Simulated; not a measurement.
System: SnO₂, space group P4_2/mnm (No. 136).

Structure:
```
CELL_PARAMETERS angstrom
0.00000 -4.82770 0.00000
0.00000 0.00000 -3.23799
9.65541 0.00000 0.00000
ATOMIC_POSITIONS crystal
Sn 0.00000 0.00000 0.70165
Sn 0.00000 0.00000 0.20165
Sn 0.50000 0.50000 0.95165
Sn 0.50000 0.50000 0.45165
O 0.69339 0.00000 0.85495
O 0.69339 0.00000 0.35495
O 0.19339 0.50000 0.79835
O 0.19339 0.50000 0.29835
O 0.30661 0.00000 0.04835
O 0.30661 0.00000 0.54835
O 0.80661 0.50000 0.10495
O 0.80661 0.50000 0.60495
```

How it was computed, with an electronic-structure code: rigid slide of a crystal across a plane by tilting cell vector c, one fault a cell, unrelaxed, by plane-wave density functional theory with PAW datasets, free energies less that of the undisturbed cell; scalar-relativistic. Level: PBE, no spin polarisation.

wave cutoff 420 eV; k mesh 6×8×3; occupations Gaussian; smearing width 0.05 eV; k shift (0, 0, 0) (mesh steps); start relaxed; height of the cut 0 (fraction of cell vector c); slip vector (1, -1) (multiples of cell vectors a and b).

What does the calculation give for the fault energy, shear traction and gap on the k mesh against slip? The slip takes the values 0.0, 0.1, 0.2, 0.3, 0.4, 0.5, 0.6, 0.7, 0.8, 0.9.

The highest fault energy among the points, a lower bound to the barrier to rigid slip along this vector, is 25200 mJ/m² at slip 0.3; a local minimum of 4780 mJ/m² at slip 0.6 lies on this line, which needn't make it a metastable fault. The shear traction goes from 0 GPa at slip 0.0 to −47 GPa at 0.9, not monotonically, with a high of 289 GPa at 0.2 and a low of −233 GPa at 0.4. The gap on the k mesh is zero at slip 0.7 and open elsewhere, at most 1.152 eV at 0.3. The spacing at cut is 0.934 Å.

```tsv
slip (fraction of the slip vector)	fault energy (mJ/m²)	shear traction (GPa)	gap on the k mesh (eV)
0.0	0.0	0	0.681
0.1	2707.1	113	0.780
0.2	14994.7	289	1.108
0.3	25218.0	-46	1.152
0.4	13441.2	-233	0.810
0.5	5473.8	-49	0.175
0.6	4777.1	6	0.024
0.7	5227.4	4	0.000
0.8	4375.5	-38	0.030
0.9	1530.7	-47	0.245
```

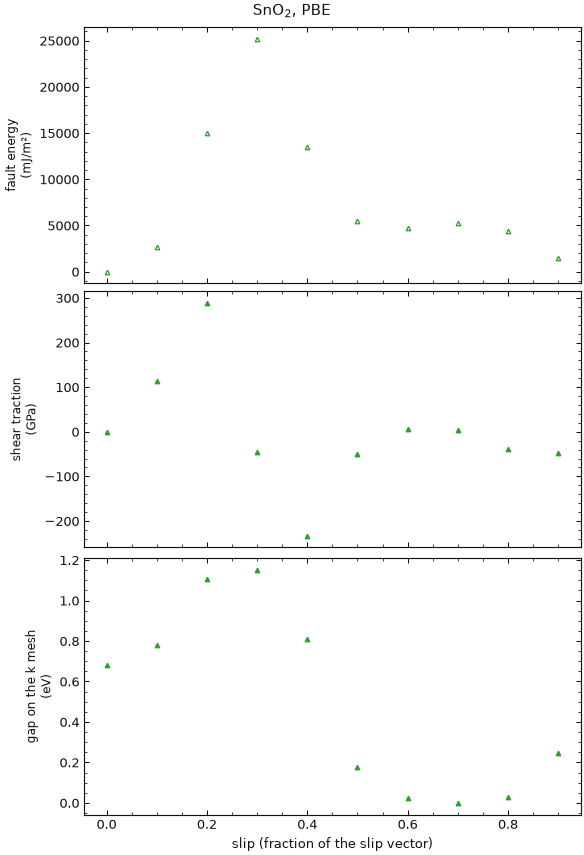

Keep in mind: atoms far too close at some points of the scan; gap closes along the scan on a mesh chosen for the insulator; odd k mesh can miss points on the zone edge.

Timing: 10 of the runs behind this (PBE single point; inputs of 12 atoms) took 4.8 to 14 s of wall time each (median 12 s), on 2 threads of AMD EPYC 9R45 (Zen 5). Launch command: `dft run input.yaml --threads 2 --pin off --max-ram 5120MiB --backend cpu --events-out ev --progress --plain --runs-dir out`. The hosts were shared, so the times are rough. The program was a development build.
